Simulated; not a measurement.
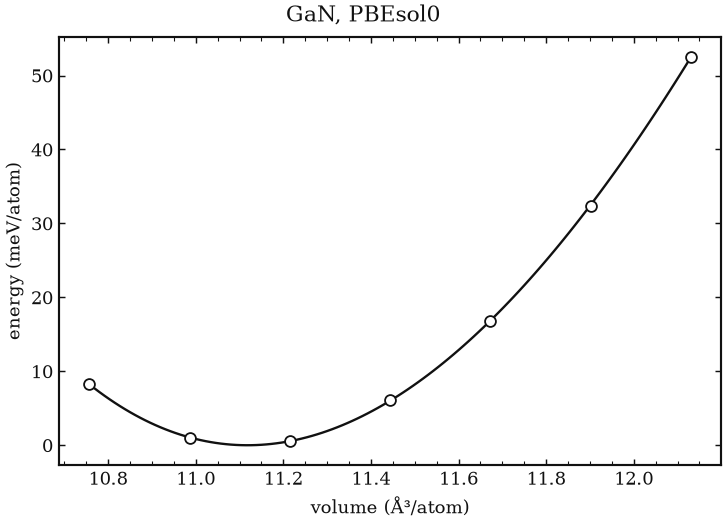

The picture above shows the energy against volume for GaN, space group F-43m (No. 216).

Starting cell:
```yaml
crystal:
  lattice:
    - [0.00000, 2.25350, 2.25350]
    - [2.25350, 0.00000, 2.25350]
    - [2.25350, 2.25350, 0.00000]
  atoms:
    - { symbol: Ga, position: [0.00000, 0.00000, 0.00000] }
    - { symbol: N, position: [0.25000, 0.25000, 0.25000] }
```

Method: plane-wave DFT, no spin polarisation; energies at scaled volumes of the given cell, shape and fractions fixed, counted from the fit's minimum, third-order Birch-Murnaghan fit. Level: PBEsol0.

```tsv
setting	value
k mesh	5×5×5
occupations	Fermi–Dirac
smearing width	0.05 eV
potentials	built-in PAW
wave cutoff	420 eV
density cutoff	1680 eV
```

This calculation gives: equilibrium volume 11.12 Å³/atom and bulk modulus 213 GPa.

Now Ga is replaced by B on all its sites, which gives BN in the same structure. The second calculation uses k mesh 7×7×7 and smearing width 0.15 eV. What happens?

The equilibrium volume falls from 11.12 to 5.75 Å³/atom (−48 %) and the bulk modulus rises from 213 to 413 GPa (+94 %).

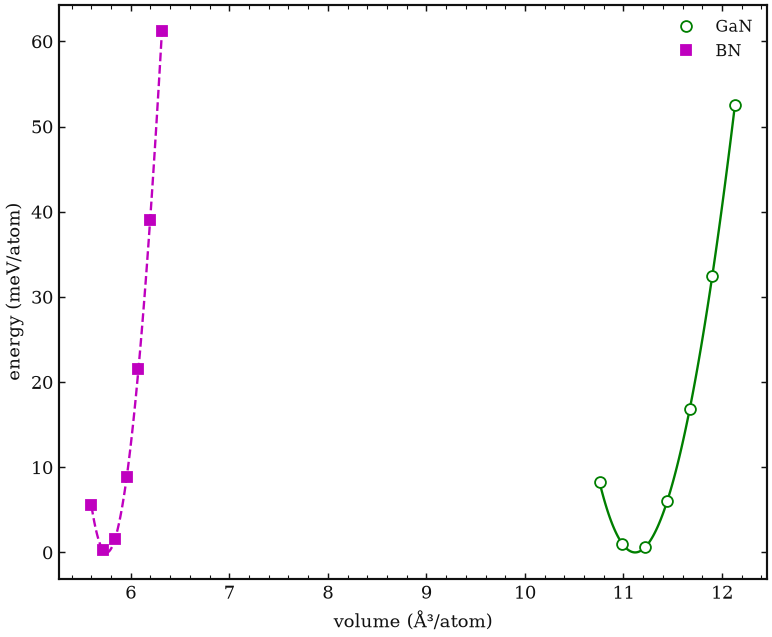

The two results together.

For both, limits of the calculation: coarse k mesh.

V0 and the bulk modulus come from third-order Birch–Murnaghan fits.

Of two timed runs behind this (PBEsol0 equation of state; inputs of 2 atoms), the shorter needed 55 s of wall time and the longer 84 s, on 1 to 2 threads of Arm Neoverse V2 or Intel Xeon Platinum 8488C (Sapphire Rapids). The hosts were shared, and the program was a development build.
